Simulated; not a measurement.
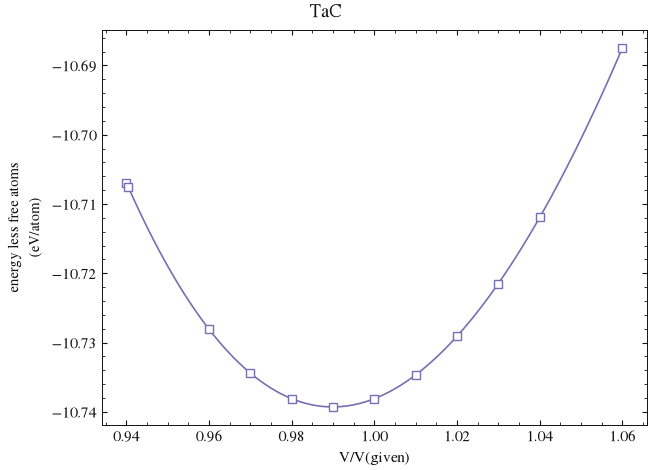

The picture above shows the energy less free atoms against V/V(given) for TaC, space group Fm-3m (No. 225).

Starting cell:
```cif
data_structure
_symmetry_space_group_name_H-M 'P 1'
_symmetry_Int_Tables_number 1
_cell_length_a 3.1495
_cell_length_b 3.1495
_cell_length_c 3.1495
_cell_angle_alpha 60.000
_cell_angle_beta 60.000
_cell_angle_gamma 60.000
_cell_volume 22.09
loop_
_atom_site_label
_atom_site_type_symbol
_atom_site_fract_x
_atom_site_fract_y
_atom_site_fract_z
_atom_site_occupancy
Ta1 Ta 0.00000 0.00000 0.00000 1
C1 C 0.50000 0.50000 0.50000 1
```

Method: periodic Kohn-Sham DFT of a crystal at fixed atoms, scaled to the stated factor times the given cell; pressure positive in compression, energy less spherical unpolarised free atoms. Level: PBEsol.

- method: all-electron LAPW
- relativity: scalar
- k mesh: 13×13×13
- occupations: Fermi–Dirac
- smearing width: 0.08 eV
- basis error target: 0.25 (meV/atom)
- nucleus: Gaussian

V(given) is 11.04 Å³/atom.

From this curve and the settings, what does the calculation give for the pressure at the same points?

The pressure falls from 19.7 GPa at V/V(given) 0.9400 to −20.2 GPa at 1.0600, and changes sign near 0.990.

| V/V(given) | pressure (GPa) |
| --- | --- |
| 0.9400 | 19.7 |
| 0.9405 | 19.4 |
| 0.9600 | 11.2 |
| 0.9700 | 7.2 |
| 0.9800 | 3.5 |
| 0.9900 | 0.0 |
| 1.0000 | −3.4 |
| 1.0100 | −6.6 |
| 1.0200 | −9.6 |
| 1.0300 | −12.5 |
| 1.0400 | −15.2 |
| 1.0600 | −20.2 |

Note: no spin-orbit coupling on heavy atoms.

Cost: 12 timed runs behind this (inputs of 2 atoms) took 19 to 28 s of wall time each (median 22 s), on one thread of Intel Xeon Platinum 8488C (Sapphire Rapids). Launch command: `dft run input.yaml --threads 1 --pin off --max-ram 3072MiB --backend cpu --events-out ev --progress --plain --runs-dir out`. The hosts were shared with other jobs. The program was a development build.
